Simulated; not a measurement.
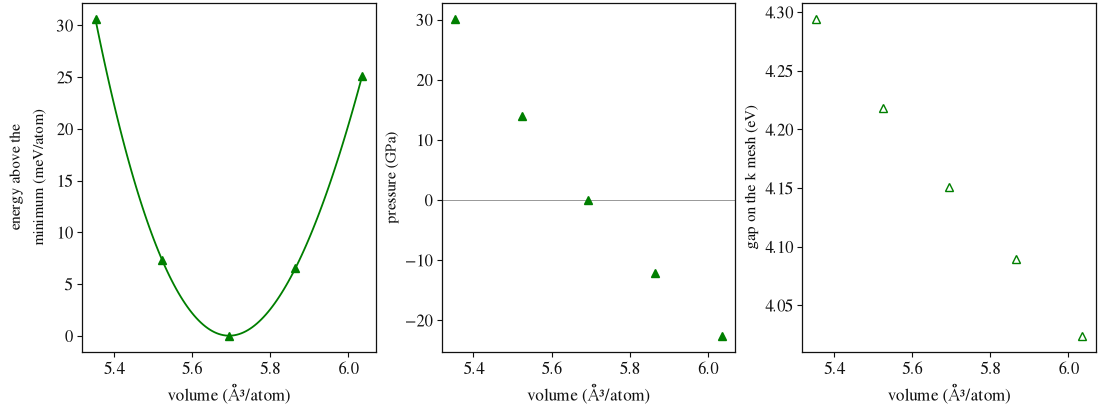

The picture above shows the energy above the minimum, pressure and gap on the k mesh against volume for C, space group Fd-3m (No. 227).

Starting cell:
```yaml
crystal:
  lattice:
    - [0.00000, 1.78574, 1.78574]
    - [1.78574, 0.00000, 1.78574]
    - [1.78574, 1.78574, 0.00000]
  atoms:
    - { symbol: C, position: [0.00000, 0.00000, 0.00000] }
    - { symbol: C, position: [0.25000, 0.25000, 0.25000] }
```

Calculation: third-order Birch-Murnaghan fit to density functional energies at scaled volumes of the given relaxed cell, shape and atoms relaxed at each volume (as far as symmetry leaves them free); energies count from the fitted minimum; plane waves with PAW datasets, Γ-centred k mesh. Level: PBE, no spin polarisation.

wave cutoff 420 eV; k mesh 12×12×12; occupations Gaussian; smearing width 0.02 eV.

How stiff is the solid, and where is its volume at rest?

Answer. A third-order Birch–Murnaghan fit gives V0 = 5.70 Å³/atom, B0 = 432 GPa and B′ = 3.7.

How does the pressure vary with volume?

Answer. It falls from 30.07 GPa at volume 5.353 Å³/atom to −22.59 GPa at 6.036 Å³/atom, and changes sign near 5.69 Å³/atom.

The computed values:

| volume (Å³/atom) | energy above the minimum (meV/atom) | pressure (GPa) | gap on the k mesh (eV) |
| --- | --- | --- | --- |
| 5.353 | 30.6 | 30.07 | 4.294 |
| 5.524 | 7.3 | 13.99 | 4.218 |
| 5.694 | 0.0 | 0.04 | 4.151 |
| 5.865 | 6.5 | −12.08 | 4.089 |
| 6.036 | 25.1 | −22.59 | 4.024 |

Wall times with 2 atoms in the input, where recorded: PBE single point (4 runs), 0.5 to 0.98 s each on one thread of Arm Neoverse V2; PBE cell relaxation, 2.2 s on 4 threads of AMD EPYC 7R43 (Zen 3). Launch command of the longest: `dft run input.yaml --threads 4 --pin off --max-ram 12288MiB --backend cpu --events-out ev --progress --plain --runs-dir out`. The times give a sense of scale, and aren't a controlled comparison. The hosts were shared, and the program was a development build.
